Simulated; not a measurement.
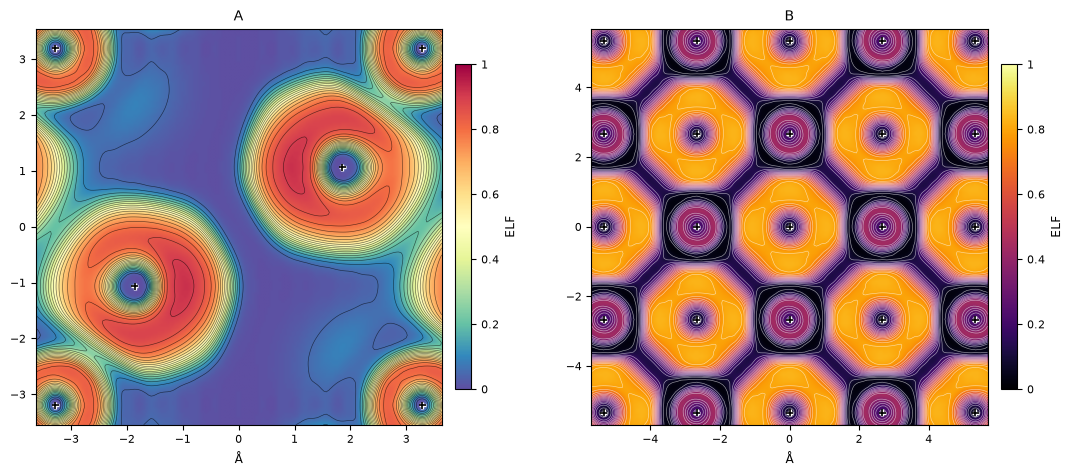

The electron localisation function of 2 systems, each on a plane through atoms (crosses mark nuclei in the plane).

All numbers below come from an electronic-structure code, Kohn-Sham DFT of a periodic cell, PBE0, built-in PAW.

System 1: ZrS₂, the (110) plane of the conventional cell. Space group P-3m1; a cell that goes back to a database of computed crystals (as listed there, or changed since), not necessarily the ambient phase.

System 2: MgSe, the (100) plane of the conventional cell. Space group Fm-3m; computed pressure about 6 GPa in this cell.

```
CELL_PARAMETERS angstrom
5.33972 0.00000 0.00000
0.00000 5.33972 0.00000
0.00000 0.00000 5.33972
ATOMIC_POSITIONS crystal
Se 0.50000 0.00000 0.00000
Se 0.00000 0.50000 0.00000
Se 0.00000 0.00000 0.50000
Se 0.50000 0.50000 0.50000
Mg 0.00000 0.00000 0.00000
Mg 0.50000 0.50000 0.00000
Mg 0.50000 0.00000 0.50000
Mg 0.00000 0.50000 0.50000
```

Match each panel to its system.

Answer. Panel A is system 1, ZrS₂: the plane holds Zr and S. Zr–S (2.56 Å): the ELF peaks at about 0.85 in the valence shell of S, 0.8 Å from its nucleus, and is about 0.40 at the midpoint. Panel B is system 2, MgSe: the plane holds Se and Mg. Mg–Se (2.67 Å): the ELF is about 0.80 at the midpoint; a closed-shell, largely ionic contact.

Wall times: PBE0 single point (2 atoms), 7.4 s; PBE0 cell relaxation (3 atoms), 98 s. They ran on 2 threads of AMD EPYC 7R43 (Zen 3). Launch command: `dft run input.yaml --threads 2 --pin off --max-ram 5632MiB --backend cpu --events-out ev --progress --plain --runs-dir out`. This isn't a like-for-like benchmark. The hosts were shared with other jobs. The program was a development build.
